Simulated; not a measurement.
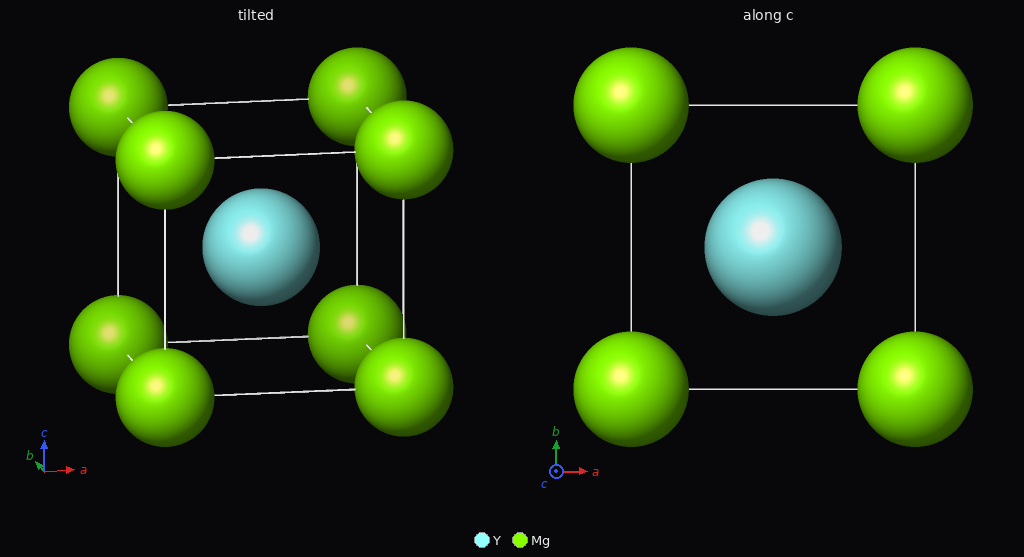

View slightly off an axis and along the c axis, drawn as a spheres-only model. The lines enclose the conventional unit cell; boundary atoms appear with their images. Cell: a = 3.80 Å, b = 3.80 Å, c = 3.80 Å, α = 90.00°, β = 90.00°, γ = 90.00°.

The model was built from a structure as deposited in the Crystallography Open Database. Earlier steps of the study may have refined or changed the cell and positions. It went into a calculation with the program.

What can be read from this drawing?

Answer. The formula is YMg. Its lattice is primitive cubic, its space group Pm-3m (No. 221). Prototype: caesium chloride (CsCl, B2) type. The cell comprises 1 formula unit: 1 Y, 1 Mg. Y is linked to eight Mg in a cubic arrangement at about 3.3 Å. Each Mg atom is coordinated by eight Y in a cubic arrangement at about 3.3 Å.

Method: DFT PBEsol, scalar-relativistic, plane waves, PAW; a kinetic-energy cutoff of 420 eV, 12×12×12 k-mesh, Gaussian smearing of 0.1 eV, no spin polarisation.

What is the band gap, if any?

Answer. No gap: in this calculation bands cross the Fermi level.

What does a Bader analysis give?

Answer. Y +0.65 e; Mg -0.65 e.

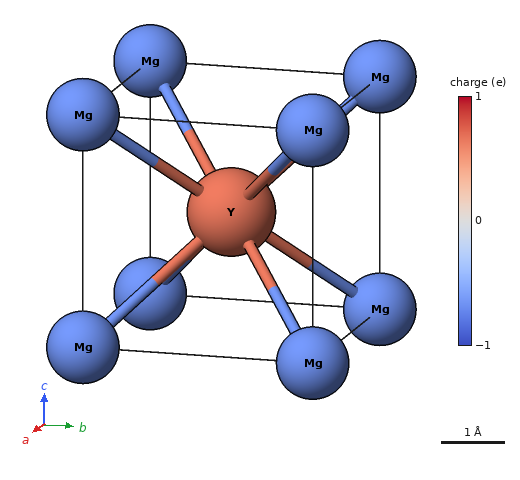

The atoms coloured by those charges. The run's cell of 2 atoms is drawn.

Can this geometry be taken as optimised?

Answer. No. All forces vanish to within 0.01 eV/Å. The pressure is -1.4 GPa, so the cell would contract.

The PBEsol single point behind this (2 atoms in its input) took 18 s on one thread of Arm Neoverse V1. Command: `dft run input.yaml --threads 1 --pin off --max-ram 2560MiB --backend cpu --events-out ev --progress --plain --runs-dir out`. The host was shared, and the program was a development build.
